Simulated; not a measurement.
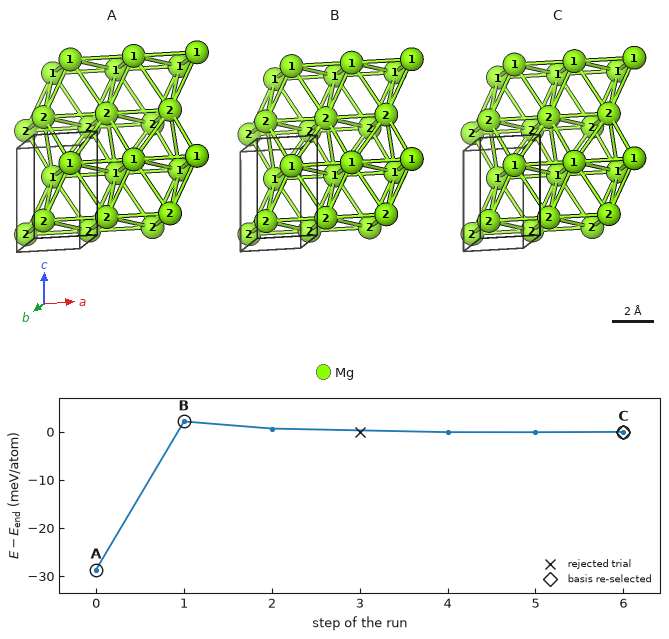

Frames of a relaxation of crystalline Mg (set up in P6_3/mmc), marked on the history of the run. Style: ball-and-stick. Shown: the cell of the calculation, repeated 3 × 2 × 2 with one cell outlined, from a free direction.

The run lets cell and atoms move.

These are results of Kohn-Sham DFT of a periodic cell, PBEsol, built-in PAW, not measurements.

Input file:
```yaml
crystal:
  lattice:
    - [3.2093, 0.0, 0.0]
    - [-1.60465, 2.7793353284, 0.0]
    - [0.0, 0.0, 5.2103]
  atoms:
    - { symbol: Mg, position: [0.6666666667, 0.3333333333, 0.75] }
    - { symbol: Mg, position: [0.3333333333, 0.6666666667, 0.25] }
hamiltonian:
  xc: pbesol
  pseudopotentials: { kind: paw }
kpoints:
  mp_grid: { grid: [10, 10, 5] }
scf:
  occupations: { method: fermi_dirac, width: 0.05 }
output:
  forces: true
  stress: true
  eigenvalues: true
relax:
  f_tol: 0.01
  max_steps: 40
  cell: { stress_tol: 0.05, p_target: 5.0 }
```

Launched with:
```bash
dft run input.yaml --threads 2 --pin off --max-ram 5632MiB --backend cpu --events-out ev --progress --plain --runs-dir out
```

What happens along the run?

Answer. The atoms keep their places relative to the cell (all moves are under 0.005 Å). The volume changes by −12.8 %, with a = b 3.209 → 3.040 Å (−5.3 %), c 5.210 → 5.062 Å (−2.8 %). Near-neighbour distances that change, for instance: Mg1–Mg1 3.209 → 3.040 Å, Mg1–Mg2 3.197 → 3.080 Å. The space group stays P6_3/mmc (No. 194). The energy rises by 28.6 meV per atom in 4 accepted moves (6 points after the start). With the target pressure of 5 GPa, the enthalpy E + pV changes by −64.5 meV per atom. All forces vanish by symmetry, so only the cell relaxes. Pressure: −1.04 GPa at the start and 5.00 GPa at the end. The line search rejected the trial step at point 3 of the run, counted from 0. At 1 point the geometry stayed and the basis and grid were re-selected for the new cell (energy shift of 0.1 meV per atom at most each time). From step 0 to 1: volume −13.1 %, energy +30.8 meV per atom. From step 1 to 6: volume +0.3 %, energy −2.2 meV per atom.

```
step  E − E(0), meV/atom  pressure, GPa  volume, Å³/atom                      note
   0                0.00          -1.04           23.237                          
   1               30.79           5.11           20.196                          
   2               29.31           5.04           20.233                          
   3               28.68           5.01           20.256                  rejected
   4               28.56           4.99           20.253                          
   5               28.55           5.00           20.253                          
   6               28.62           5.00           20.253  same geometry, new basis
```

The PBEsol cell relaxation behind this (2 atoms in its input) took 7.2 s on 2 threads of AMD EPYC 7R43 (Zen 3), with a peak memory of 0.35 GiB. The host was shared, so the time is rough. The program was a development build.
